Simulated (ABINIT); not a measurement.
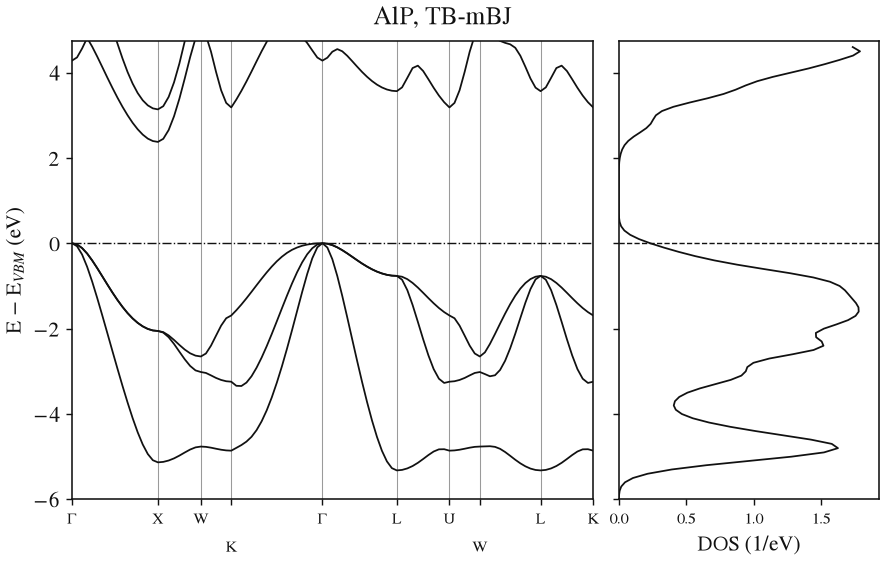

Band structure and density of states. Energies are counted from the top of the valence band. The path runs straight from each named point to the next. The DOS curve is built from the levels of the k mesh with Gaussians 0.55 eV wide, which also blur the band edges; ripples of that width can come from the mesh.

Q: What lattice type does the k path imply?

A: A face-centred cubic lattice: the path Γ–X–W–K–Γ–L–U–W–L–K runs through the special points of its Brillouin zone.

System: zincblende AlP, space group F-43m (No. 216), 2 atoms in the primitive cell; cubic a = 5.451 Å.

Method: TB-mBJ, JTH PAW LDA v2.0, no spin polarisation, no spin-orbit coupling, 8×8×8 k mesh, 653 eV cutoff, Fermi-Dirac smearing of 0.05 eV (ABINIT 10.8.3 (patched build)).

Q: What does the band structure say about the gap?

A: The bands leave a gap. The gap along this path is 2.38 eV and indirect, from the valence-band top at Γ to the conduction-band bottom at X; the smallest direct gap is 4.28 eV, at Γ.

Q: What are the direct gaps at K, L and Γ?

A: The direct gaps are 4.88 eV at K, 4.33 eV at L and 4.28 eV at Γ.

Q: How many bands meet at the valence-band top?

A: Three bands meet at the valence-band top at Γ: it is triply degenerate (spin aside).

The constant c of TB-mBJ comes from the pseudo density here, which moves gaps by up to 0.3 eV between sets of potentials. The PAW data sets were made with another functional.

Time and hardware: the TB-mBJ band structure behind this (2 atoms in its input) needed 4.5 min (wall time) on one thread of Arm Neoverse V1. Command: `abinit run.abi > log 2>&1`. The host was shared with other jobs, which can slow a run.
